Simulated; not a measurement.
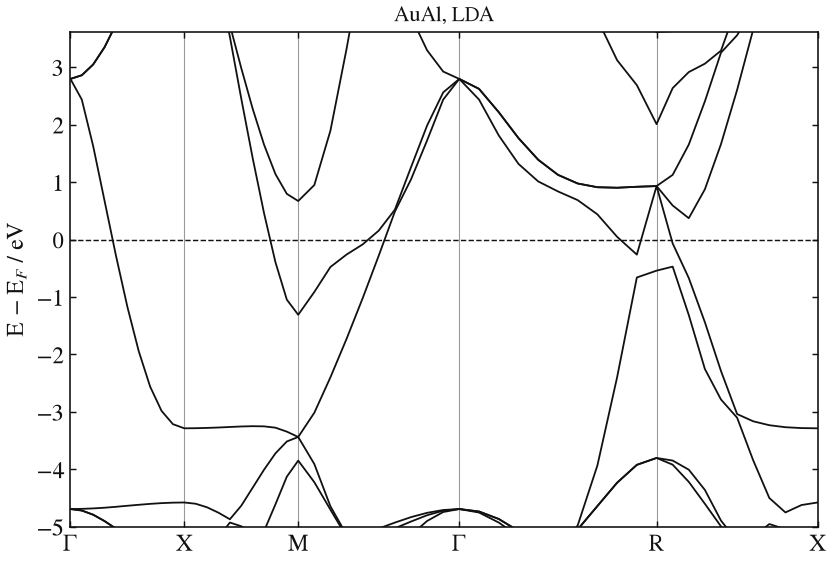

Band structure. Energies are counted from the Fermi level.

**What lattice type does the k path imply?**

A simple cubic lattice: the path Γ–X–M–Γ–R–X runs through the special points of its Brillouin zone.

Calculation on CsCl-type AuAl, space group Pm-3m (No. 221), 2 atoms in the cell; cubic a = 3.224 Å.

Level of theory: LDA, all-electron LAPW, no spin polarisation, no spin-orbit coupling, 8×8×8 k mesh, Fermi-Dirac smearing of 0.05 eV.

**Is there a gap at the Fermi level?**

A metal: bands cross the Fermi level along this path.

**Which levels at M lie nearest to the Fermi level?**

At M the nearest levels lie 1.31 eV below and 0.67 eV above the Fermi level.

Spin-orbit coupling is left out, which matters for Au. The cell is at −8 GPa in this functional. The cell comes from a database of computed structures, and whether it is the stable form of this composition wasn't checked. Bands are joined in order of energy, so crossings between the computed points show as kinks or gaps.

Time and hardware: the LDA band structure behind this (2 atoms in its input) took 13 s of wall time on one thread of Intel Xeon Platinum 8175M (Skylake/Cascade Lake), with a peak memory of 0.33 GiB. The host was shared with other jobs. The program was a development build.
